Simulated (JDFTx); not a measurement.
# A series of single points on TiBr$_{2}$

System: TiBr$_{2}$ (P-3m1, 3 atoms in the cell).
Method: Kohn-Sham DFT of a periodic cell, PBEsol, PseudoDojo-SR-PBEsol-0.4.1-standard, no spin polarisation (JDFTx 1.7.0 (patched build)).

The 7 runs differ only in the geometry, by an even scaling of the cell at fixed fractional positions. The structure derives from an entry of the Crystallography Open Database.

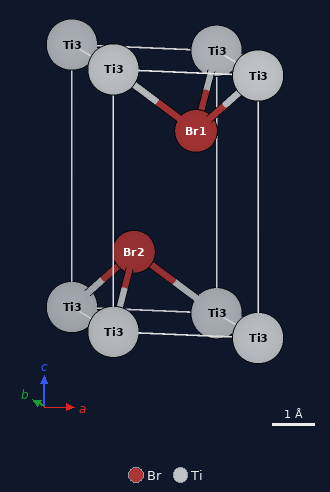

Figure 1. The structure of run 4 (ball-and-stick view of the cell of the calculation, seen slightly off an axis; atoms are numbered from 1 in the order of the input). An atom can appear more than once, as a periodic image.

**Input of run 4**
```
lattice \
    6.8578161063    -3.4289080531     0.0000000000 \
    0.0000000000     5.9390429624     0.0000000000 \
    0.0000000000     0.0000000000    12.2681020011
coords-type Lattice
ion Br     0.6666666667     0.3333333333     0.7500000000 1
ion Br     0.3333333333     0.6666666667     0.2500000000 1
ion Ti     0.0000000000     0.0000000000     0.0000000000 1

ion-species pseudo/Br.upf
ion-species pseudo/Ti.upf
elec-cutoff 42 336
elec-ex-corr gga-PBEsol
kpoint-folding 8 8 4
elec-smearing Fermi 0.0018374661
elec-n-bands 19
electronic-SCF nIterations 100 energyDiffThreshold 1e-09
electronic-minimize nIterations 30 energyDiffThreshold 1e-7
forces-output-coords Cartesian

dump-name run.$VAR
dump End Ecomponents EigStats BandEigs Kpoints Forces Stress
```

Command:
```bash
jdftx -c 1 -i TiBr2.in -o TiBr2.out
```

Run 6 differs from it as follows:
```diff
-    6.8578161063    -3.4289080531     0.0000000000 \
-    0.0000000000     5.9390429624     0.0000000000 \
-    0.0000000000     0.0000000000    12.2681020011
+    6.9480608778    -3.4740304388     0.0000000000 \
+    0.0000000000     6.0171972271     0.0000000000 \
+    0.0000000000     0.0000000000    12.4295429094
```

**Results, with one run withheld**

```csv
run,volume per atom (Å³),"free energy per atom, from the lowest run given (meV)",pressure (GPa)
1,23.200,0.00,−0.86
2,23.694,4.55,−2.08
3,24.187,12.62,−3.15
4,24.681,23.81,−4.10
5,25.175,37.74,−4.94
6,25.668,?,?
7,26.162,72.61,−6.33
```

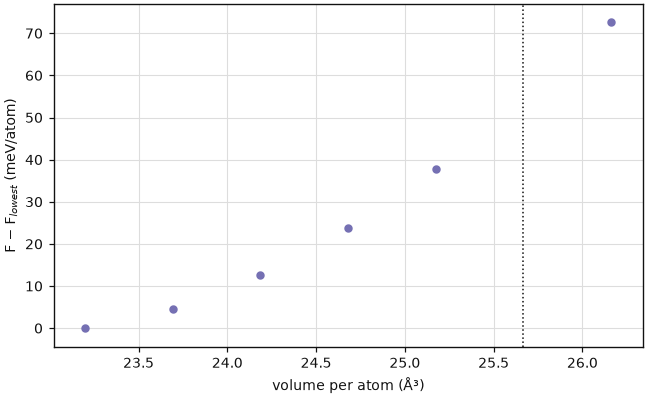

Figure 2. Free energy per atom of the runs given; the dotted line marks run 6.

Fit the runs given and predict run 6.

A cubic polynomial in V^(−2/3) (the Birch–Murnaghan form), fitted to the 6 runs given, misses them by at most 0.01 meV per atom. With x = V^(−2/3) − 0.11860 Å⁻², it reads F = 18.981 − 7204.6 x + 6.4366e+05 x² + 1.8739e+06 x³ (meV per atom). At run 6 it gives 54.09 meV per atom, and the run itself gives 54.11. The slope of the fit gives a pressure −dF/dV of −5.67 GPa there, and the run prints −5.68 GPa. The fit has no minimum inside this range.

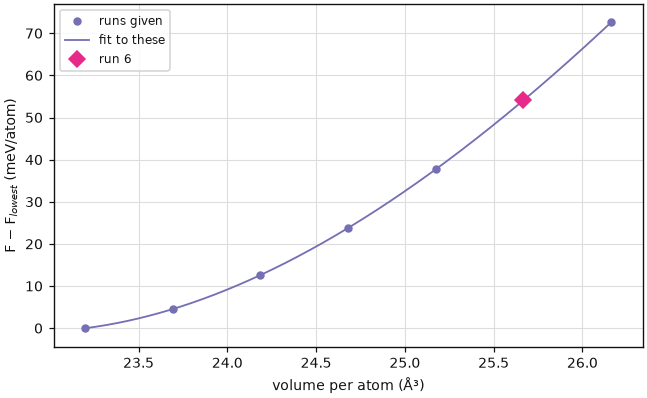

Figure 3. The fit and the withheld run.

**Some lines of the output (run 6)**
```
[...]
unit cell volume = 519.652
     Etot =      -85.4951710158355525
        F =      -85.4963146026200320
	HOMO-LUMO gap: +0.001249
	Optical gap  : +0.009046 at state 3 ( [ +0.000000 +0.125000 +0.000000 ] spin 0 )
```

Run times: 7 timed runs behind this (PBEsol equation of state; inputs of 3 atoms) took 2.9 to 4.5 min of wall time each (median 3.7 min), on one thread of Intel Xeon at 2.7 GHz. The hosts were shared with other jobs, which can slow a run.
